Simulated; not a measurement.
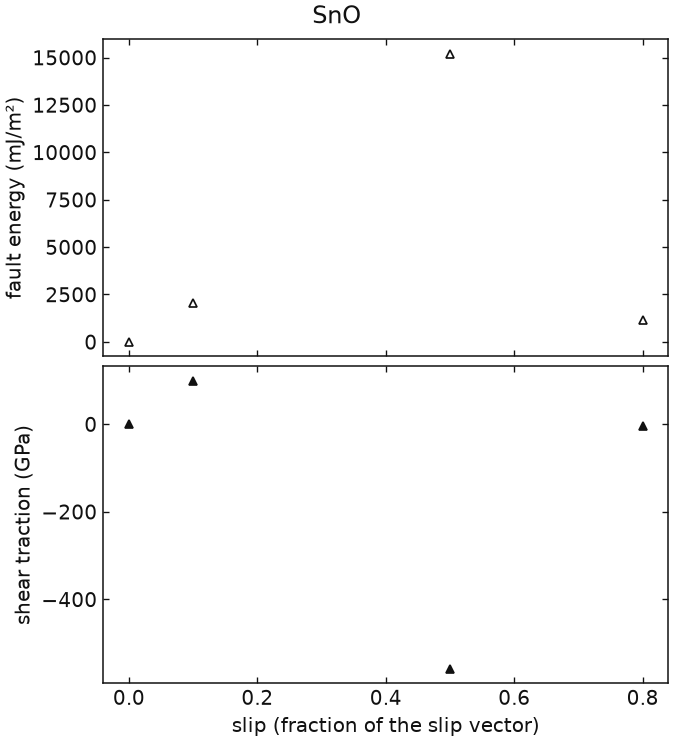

Plotted: fault energy and shear traction against slip for SnO, space group P4/nmm (No. 129).

The given structure:
```
CELL_PARAMETERS angstrom
-3.80200 0.00000 4.83600
0.00000 -3.80200 0.00000
7.60400 0.00000 4.83600
ATOMIC_POSITIONS crystal
Sn 0.15900 0.50000 0.03975
Sn 0.82567 0.50000 0.37308
Sn 0.49233 0.50000 0.70642
Sn 0.34100 0.00000 0.38075
Sn 0.00767 0.00000 0.71408
Sn 0.67433 0.00000 0.04742
O 0.00000 0.00000 0.96025
O 0.66667 0.00000 0.29358
O 0.33333 0.00000 0.62692
O 0.83333 0.50000 0.12692
O 0.50000 0.50000 0.46025
O 0.16667 0.50000 0.79358
```

How it was computed, with an electronic-structure code: rigid slide of a crystal across a plane by tilting cell vector c, one fault a cell, unrelaxed, by plane-wave density functional theory with PAW datasets, free energies less that of the undisturbed cell; scalar-relativistic. Level: PBE, no spin polarisation.

| setting | value |
| --- | --- |
| wave cutoff | 420 eV |
| k mesh | 8×12×6 |
| occupations | Gaussian |
| smearing width | 0.15 eV |
| k shift | (0, 0, 0) (mesh steps) |
| start | as given |
| height of the cut | 0 (fraction of cell vector c) |
| slip vector | (1, 0) (multiples of cell vectors a and b) |

The point at slip 0.6 is left out of the plot. What does the calculation give there?

| slip (fraction of the slip vector) | fault energy (mJ/m²) | shear traction (GPa) |
| --- | --- | --- |
| 0.6 | 2053.3 | −40 |

Note: atoms far too close at some points of the scan; reference crystal is not relaxed.

Run times: 5 of the runs behind this (PBE single point; inputs of 12 atoms) needed 2.3 to 4.4 min of wall time each (median 3.1 min), on 2 threads of AMD EPYC 7R43 (Zen 3). Launch command: `dft run input.yaml --threads 2 --pin off --max-ram 5120MiB --backend cpu --events-out ev --progress --plain --runs-dir out`. The hosts were shared, so the times are rough. The program was a development build.
